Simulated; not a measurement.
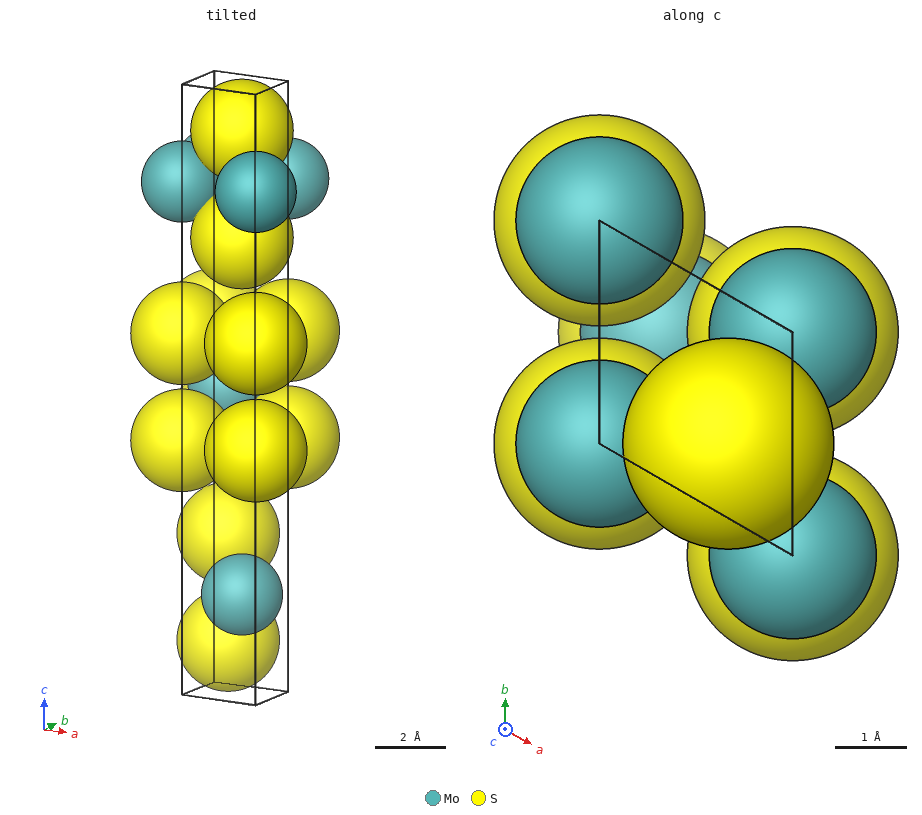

Figure: space-filling view slightly off an axis and along the c axis. The parallelepiped is the conventional unit cell.

MoS2, space group P3m1 (No. 156), a = 3.15 Å, b = 3.15 Å, c = 17.84 Å, α = 90.00°, β = 90.00°, γ = 120.00°.

Method used: unnamed code, DFT PBE+D3(BJ), scalar-relativistic, plane waves, PAW. It ran with an energy cutoff of 420 eV, k-points about 0.23 Å⁻¹ apart, Gaussian smearing of 0.05 eV, no spin polarisation.

Does it come out as a metal, or with a gap?

Answer. A semiconductor at this level, with a gap of 0.73 eV on the k-mesh (the true edges may lie between mesh points, so the gap can be somewhat smaller).

What is the pressure at this volume?

Answer. The computed pressure is 0.2 GPa (compressed: it would expand).

The starting point was a structure as deposited in the Crystallography Open Database. The cell was then strained or its atoms displaced on purpose. The program was used for an electronic-structure calculation on it.

Cost: the PBE+D3(BJ) single point behind this (9 atoms in its input) took 4 s of wall time on 2 threads of Intel Xeon 6975P-C (Granite Rapids), with a peak memory of 0.52 GiB. The host was shared with other jobs. The program was a development build.
